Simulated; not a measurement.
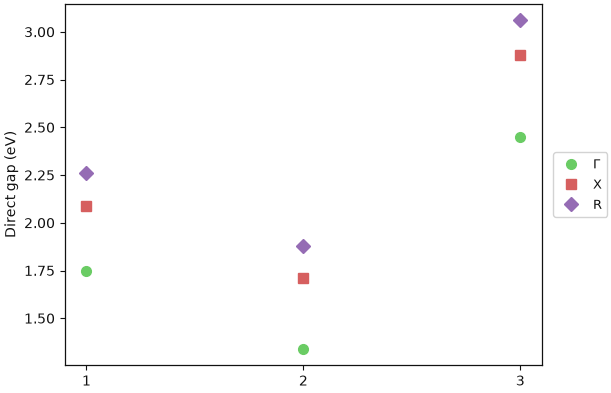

Direct gap at each named k point, by several methods on one cell of GeS₂, space group Ccce (No. 68), 6 atoms in the primitive cell, relaxed with r2SCAN+rVV10, then under −1.35 % shear xy strain; a = 3.48 Å, b = 3.48 Å, c = 10.98 Å, α = 90.00°, β = 90.00°, γ = 90.77°. All runs are without spin-orbit coupling and carry no moments. Points keep the names that they have in the unstrained cell. The names follow the standardised cell of this lattice; in reduced coordinates of the cell that was run, X is (0, 0.5, 0) and R is (0, 0.5, 0.5). The smallest gap is indirect or lies off these points.

> Which column is which method? They are PBE, HSE06 and r2SCAN.

1 is r2SCAN; 2 is PBE; 3 is HSE06.

```csv
method,program,Γ (eV),X (eV),R (eV)
PBE,unnamed code,1.34,1.71,1.88
r2SCAN,unnamed code,1.75,2.09,2.26
HSE06,unnamed code,2.45,2.88,3.06
```

> Does HSE06 open these direct gaps by one amount over PBE?

The shifts are +1.11 eV at Γ, +1.17 eV at X and +1.18 eV at R, and at points that aren't plotted +1.11 eV (Z), +1.31 eV (M) and +1.32 eV (A): over the named points that both runs hold, a spread of 0.21 eV on a mean of 1.20 eV, so one shift describes them only roughly.

Settings. PBE: built-in PAW set, 8×8×2 k mesh, 420 eV cutoff, Fermi-Dirac smearing of 0.02 eV. r2SCAN: built-in PAW set, 8×8×2 k mesh, 500 eV cutoff, fixed occupations. HSE06: built-in PAW set, 4×4×2 k mesh, 420 eV cutoff, fixed occupations.

Spin-orbit coupling is left out, which matters for Ge. The cell comes from a database of computed structures, and whether it is the stable form of this composition wasn't checked. LDA, GGA and most meta-GGA functionals understate gaps. r2SCAN and HSE06: the PAW data sets were made with another functional. HSE06: the k mesh is coarse, so the values aren't converged, least of all with exact exchange. Over all k points computed the smallest gap is 1.13 eV in PBE, 1.53 eV in r2SCAN and 2.28 eV in HSE06, from the valence top at (0, 0.419, −0.5) in reduced coordinates to the conduction bottom at Γ. The names follow the standardised cell of this lattice; in reduced coordinates of the cell that was run, Z is (0, 0, 0.5), M is (0.5, 0.5, 0) and A is (0.5, 0.5, 0.5).

Wall times with 6 atoms in the input: PBE single point, 2.3 s; r2SCAN single point, 5.8 s; HSE06 single point, 33 s. They ran on 4 threads of Intel Xeon Platinum 8559C (Emerald Rapids). Launch command: `dft run input.yaml --threads 4 --pin off --max-ram 4608MiB --backend cpu --events-out ev --progress --plain --runs-dir out`. Each time covers all that its run computed. The hosts were shared with other jobs. The program was a development build.
